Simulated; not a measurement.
# Ni$_{2}$Ge: 6 runs along one coordinate

System: Ni$_{2}$Ge (P-3m1, 6 atoms in the cell).
Method: DFT r2SCAN, scalar-relativistic, plane waves, PAW, no spin polarisation.

The 6 runs differ only in the geometry, by a shift of atoms along one path in a fixed cell. The shift s is measured from run 4: Ni2 moves along the Cartesian direction (0.00, 0.00, 1.00), and Ni1, Ge5 and Ge6 with it in fixed proportion. The structure derives from a Materials Project entry.

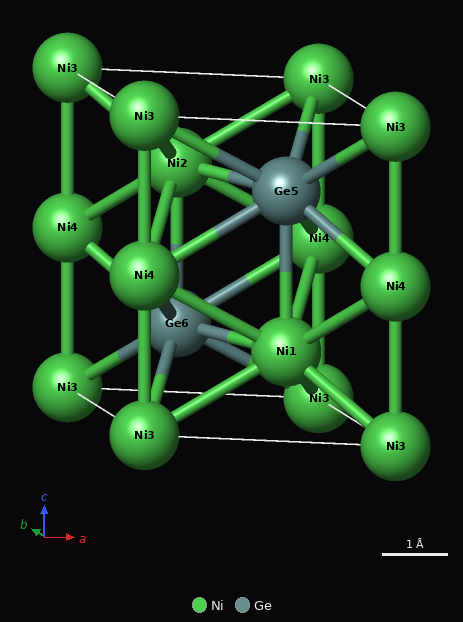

Figure 1. The structure of run 4 (ball-and-stick view of the cell of the calculation, seen slightly off an axis; atoms are numbered from 1 in the order of the input). An atom can appear more than once, as a periodic image.

### Input of run 4
```yaml
crystal:
  lattice:
    - [3.978140526, 0.0, 0.0]
    - [-1.989070263, 3.4451707553, 0.0]
    - [0.0, 0.0, 5.0373755266]
  atoms:
    - { symbol: Ni, position: [0.6666666667, 0.3333333333, 0.2351112946] }
    - { symbol: Ni, position: [0.3333333333, 0.6666666667, 0.7648887054] }
    - { symbol: Ni, position: [0.0, 0.0, 0.0] }
    - { symbol: Ni, position: [0.0, 0.0, 0.5] }
    - { symbol: Ge, position: [0.6666666667, 0.3333333333, 0.7371936835] }
    - { symbol: Ge, position: [0.3333333333, 0.6666666667, 0.2628063165] }
basis:
  ecutwfc: 500
kpoints:
  mp_grid: { grid: [12, 12, 10] }
hamiltonian:
  xc: r2scan
scf:
  occupations: { method: gaussian, width: 0.15 }
output:
  forces: true
  stress: true
  eigenvalues: true
```

Command:
```bash
dft run input.yaml --threads 2 --pin off --max-ram 5120MiB --backend cpu --events-out ev --progress --plain --runs-dir out
```

Run 2 differs from it as follows:
```diff
-    - { symbol: Ni, position: [0.6666666667, 0.3333333333, 0.2351112946] }
-    - { symbol: Ni, position: [0.3333333333, 0.6666666667, 0.7648887054] }
+    - { symbol: Ni, position: [0.6666666667, 0.3333333333, 0.2797774107] }
+    - { symbol: Ni, position: [0.3333333333, 0.6666666667, 0.7202225893] }
-    - { symbol: Ge, position: [0.6666666667, 0.3333333333, 0.7371936835] }
-    - { symbol: Ge, position: [0.3333333333, 0.6666666667, 0.2628063165] }
+    - { symbol: Ge, position: [0.6666666667, 0.3333333333, 0.775612633] }
+    - { symbol: Ge, position: [0.3333333333, 0.6666666667, 0.224387367] }
```

### Results, with one run withheld

| run | shift s of Ni2 (Å) | free energy per atom, from the lowest run given (meV) | pressure (GPa) | force along the path (eV/Å) |
| --- | --- | --- | --- | --- |
| 1 | −0.3750 | 58.23 | −0.72 | 2.337 |
| 2 | −0.2250 | ? | ? | ? |
| 3 | −0.0375 | 0.00 | 0.03 | −0.298 |
| 4 | 0.0000 | 2.79 | −0.03 | −0.595 |
| 5 | 0.0375 | 7.43 | −0.12 | −0.891 |
| 6 | 0.1125 | 22.27 | −0.37 | −1.484 |

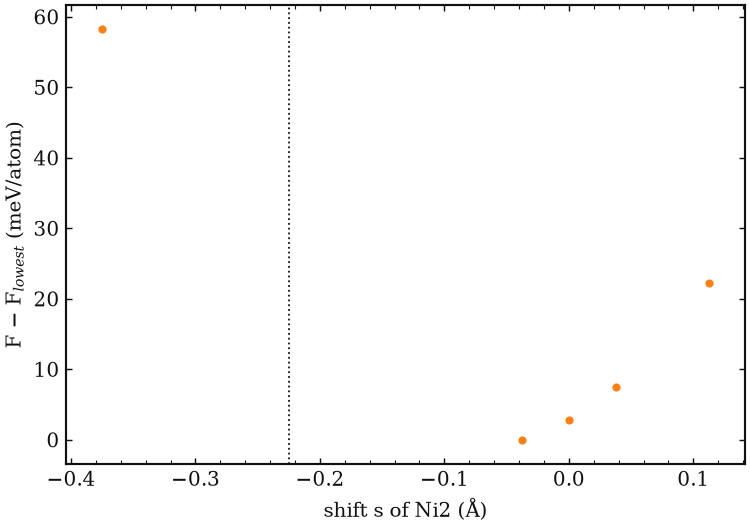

Figure 2. Free energy per atom of the runs given; the dotted line marks run 2.

Estimate the energy of run 2 from the others.

A cubic polynomial in the coordinate, fitted to the 5 runs given, misses them by under 0.01 meV per atom. With x = s + 0.0525, it reads F = −0.59671 + 29.923 x + 658.51 x² + 0.35396 x³ (meV per atom). At run 2 it gives 13.83 meV per atom, and the run itself gives 13.92. The slope of the fit gives a force −dF/ds of 1.183 eV/Å along the path (summed over the atoms that move), and the printed forces give 1.187 eV/Å. The fit has its minimum at s = −0.0752 Å.

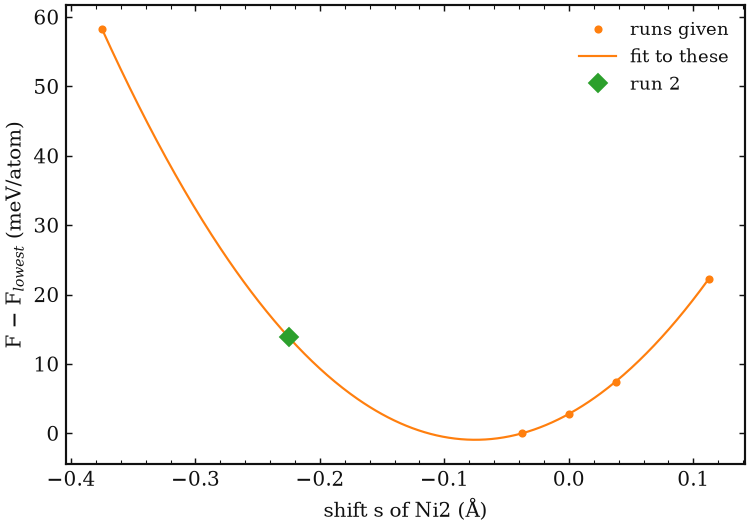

Figure 3. The fit and the withheld run.

### Output, shortened to warnings, some set-up lines, iterations and results (run 2)
```
Basis set: ecut = 500 eV, 1765 PW (Γ), exchange–correlation on 120×120×160 points (64 copies of the dense FFT grid, shifted against one another)
Symmetry: 12 space group operations
k-points: 162 of 1440
Initial density: superposition of atomic densities (neutral atoms: chi_scale 0, normalization atom), corrected by the library's trained network
[...]
SCF iter   1: F=—  HF=-31988.027445 eV  |F-HF|=—  |Δ(HF+E_count)|=         —  Δρ=2.85e-2  dr2=3.90e-1  dr2_τ=1.87e-1  ethr=1.77e-3  ⟨swp⟩=5.2  Hψ=30830  notcnv=0  defer=137
SCF iter   2: F=—  HF=-31988.303535 eV  |F-HF|=—  |Δ(HF+E_count)|=   2.76e-1  Δρ=2.38e-2  dr2=2.77e-1  dr2_τ=3.70e-3  ethr=3.90e-4  ⟨swp⟩=2.2  Hψ=19951  notcnv=0  defer=535
SCF iter   3: F=—  HF=-31988.297303 eV  |F-HF|=—  |Δ(HF+E_count)|=   6.23e-3  Δρ=2.40e-2  dr2=3.03e-1  dr2_τ=1.34e-3  ethr=2.77e-4  ⟨swp⟩=2.0  Hψ=13409  notcnv=0  defer=535
SCF iter   4: F=—  HF=-31988.279244 eV  |F-HF|=—  |Δ(HF+E_count)|=   1.81e-2  Δρ=8.92e-3  dr2=4.09e-2  dr2_τ=2.89e-4  ethr=2.77e-4  ⟨swp⟩=2.0  Hψ=11761  notcnv=0  defer=531
SCF iter   5: F=—  HF=-31988.274481 eV  |F-HF|=—  |Δ(HF+E_count)|=   4.76e-3  Δρ=2.10e-3  dr2=2.00e-3  dr2_τ=4.54e-5  ethr=4.09e-5  ⟨swp⟩=1.9  Hψ=10744  notcnv=0  defer=531
SCF iter   6: F=—  HF=-31988.274857 eV  |F-HF|=—  |Δ(HF+E_count)|=   3.76e-4  Δρ=2.32e-3  dr2=2.13e-3  dr2_τ=1.49e-5  ethr=2.00e-6  ⟨swp⟩=2.0  Hψ=15757  notcnv=0  defer=531
SCF iter   7: F=—  HF=-31988.275095 eV  |F-HF|=—  |Δ(HF+E_count)|=   2.38e-4  Δρ=6.72e-4  dr2=9.27e-5  dr2_τ=3.71e-6  ethr=2.00e-6  ⟨swp⟩=2.0  Hψ=10229  notcnv=0  defer=531
SCF iter   8: F=—  HF=-31988.275275 eV  |F-HF|=—  |Δ(HF+E_count)|=   1.80e-4  Δρ=2.64e-4  dr2=2.29e-5  dr2_τ=6.79e-7  ethr=9.27e-8  ⟨swp⟩=2.0  Hψ=17319  notcnv=0  defer=531
SCF iter   9: F=—  HF=-31988.275282 eV  |F-HF|=—  |Δ(HF+E_count)|=   6.95e-6  Δρ=6.13e-5  dr2=2.70e-6  dr2_τ=5.50e-8  ethr=2.29e-8  ⟨swp⟩=2.0  Hψ=13051  notcnv=0  defer=531
SCF iter  10: F=—  HF=-31988.275282 eV  |F-HF|=—  |Δ(HF+E_count)|=   1.38e-7  Δρ=4.99e-5  dr2=1.70e-6  dr2_τ=6.29e-9  ethr=2.70e-9  ⟨swp⟩=2.0  Hψ=16068  notcnv=0  defer=531
SCF iter  11: F=-31988.275282 eV  HF=-31988.275282 eV  |F-HF|=7.90e-8  |Δ(HF+E_count)|=   1.01e-7  Δρ=1.18e-5  dr2=9.33e-8  dr2_τ=6.48e-10  ethr=1.00e-10  ⟨swp⟩=9.2  Hψ=45871 …
SCF 1 converged in 11 iterations: F = -31988.275282 eV  dr2 = 9.33e-8
SCF converged after 11 iterations
Free energy (F): -31988.275282 eV
Harris-Foulkes:  -31988.275282 eV  (|F-HF|=7.90e-8)
Internal energy: -31988.235588 eV  (E = F + TS)
E sigma→0 (E₀):  -31988.255435 eV
Entropy (-TS):   -0.039694 eV (-6.616 meV/atom)
Fermi energy:    18.045875 eV
--- Per-component energies (eV) ---
  E_band       = -1299.999988
  E_kinetic    = 1367.085441
  E_local      = -17843.931582  (includes V_loc(G=0)·N_el)
  E_nonlocal   = 3426.237533
  E_hartree    = 7626.761634
  E_xc         = -455.600462
  E_vxc        = -607.609388  (∫ρ·V_xc dr)
  E_paw        = -10669.153820  (= ΣΔE_a)
  E_vpaw       = -2937.987300  (= ΣTr[D̂ρ^β])
  E_aug_tail   = 0.000945  (compensation charges beyond the density's cutoff)
  E_vtau       = 42.670149  (kinetic-family band-sum trace: ∫τ·v_τ [+ j·A + Jᵃ·Aᵃ] dr)
  E_ewald      = -15436.263472
  E_core_change = -3.371806  (= ΣΔE_core)
  E_smearing   = -0.039694  (= −TS)
  E_closure    = -0.000000  (closes the sum)
  Σ components = -31988.275282   (vs F -31988.275282, Δ=0.00e0)
--- Forces (eV/Å), atoms counted from 1 ---
  atom   1  Ni     0.00000000    -0.00000000    -0.29895759
  atom   2  Ni     0.00000000     0.00000000     0.29895759
  atom   3  Ni     0.00000000    -0.00000000     0.00000000
  atom   4  Ni    -0.00000000    -0.00000000     0.00000000
  atom   5  Ge     0.00000000    -0.00000000    -0.34232886
  atom   6  Ge     0.00000000     0.00000000     0.34232886
  max |Σ_I F_I| component: 1.85e-17 eV/Å
--- Stress (GPa, compression-positive) ---
       -0.205477       0.000000      -0.000000
        0.000000      -0.205477       0.000000
       -0.000000       0.000000      -0.311953
  P = ⅓ Tr σ = -0.2410 GPa (-2.410 kbar)
```

Notes: The run has no spin polarisation, so a magnetic state may lie lower.

Run times: 6 timed runs behind this (r2SCAN single point; inputs of 6 atoms) needed 32 to 41 s of wall time each (median 37 s), on 2 threads of virtual AMD Turin (Zen 5). The hosts were shared, so the times are rough. The program was a development build.
